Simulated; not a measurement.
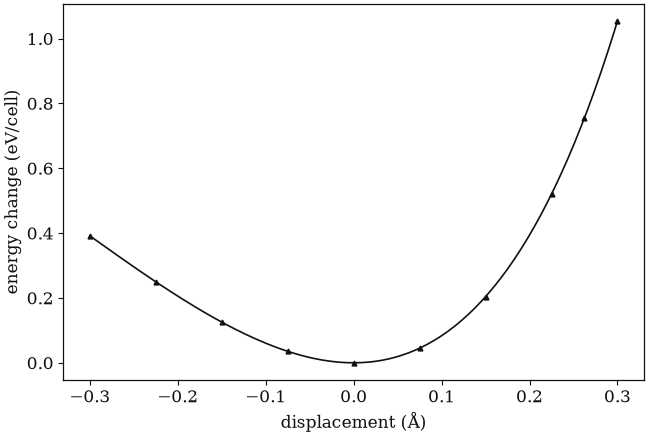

The picture above shows the energy change against displacement for AlN, space group F-43m (No. 216).

Structure:
```yaml
crystal:
  lattice:
    - [0.00000, 2.18399, 2.18399]
    - [2.18399, 0.00000, 2.18399]
    - [2.18399, 2.18399, 0.00000]
  atoms:
    - { symbol: Al, position: [0.00000, 0.00000, 0.00000] }
    - { symbol: N, position: [0.75000, 0.75000, 0.75000] }
```

Computed with an electronic-structure code: all atoms of one element of a crystal moved along a line, all else fixed, by plane-wave density functional theory with PAW datasets, free energies less that of the undisturbed cell, pressure positive in compression; scalar-relativistic. Level: LDA, no spin polarisation.

| setting | value |
| --- | --- |
| wave cutoff | 420 eV |
| k mesh | 10×10×10 |
| occupations | Gaussian |
| smearing width | 0.05 eV |
| k shift | (0, 0, 0) (mesh steps) |
| start | as given |
| moved element | Al |
| direction | (−0.5774, −0.5774, −0.5774) (Cartesian unit vector) |

From this curve and the settings, what does the calculation give for the force along the direction (sum over moved atoms), pressure and gap on the k mesh at the same points?

The force along the direction (sum over moved atoms) falls from 1.9 eV/Å at displacement −0.3000 Å to −8.9 eV/Å at 0.3000 Å, and changes sign near 0.000 Å. The pressure goes from 3.0 GPa at displacement −0.3000 Å to 13.8 GPa at 0.3000 Å, not monotonically, with a low of −3.6 GPa at 0.0000 Å, and changes sign near −0.202 Å and 0.152 Å. The gap on the k mesh stays open and runs from 2.399 eV at displacement −0.3000 Å to 2.898 eV at 0.3000 Å, with its largest value, 3.244 eV, at 0.0000 Å.

```
displacement (Å)  force along the direction (sum over moved atoms) (eV/Å)  pressure (GPa)  gap on the k mesh (eV)
         -0.3000                                                      1.9             3.0                   2.399
         -0.2250                                                      1.8             0.6                   2.592
         -0.1500                                                      1.5            -1.4                   2.799
         -0.0750                                                      0.9            -3.0                   3.017
          0.0000                                                      0.0            -3.6                   3.244
          0.0750                                                     -1.3            -2.8                   3.132
          0.1500                                                     -3.1            -0.1                   3.031
          0.2250                                                     -5.5             5.1                   2.950
          0.2625                                                     -7.1             9.0                   2.920
          0.3000                                                     -8.9            13.8                   2.898
```

Note: reference crystal is not relaxed.

Time and hardware: 10 of the runs behind this (LDA single point; inputs of 2 atoms) needed 1.3 to 2.7 s of wall time each (median 1.9 s), on one thread of Arm Neoverse V2. Launch command: `dft run input.yaml --threads 1 --pin off --max-ram 2560MiB --backend cpu --events-out ev --progress --plain --runs-dir out`. The hosts were shared with other jobs. The program was a development build.
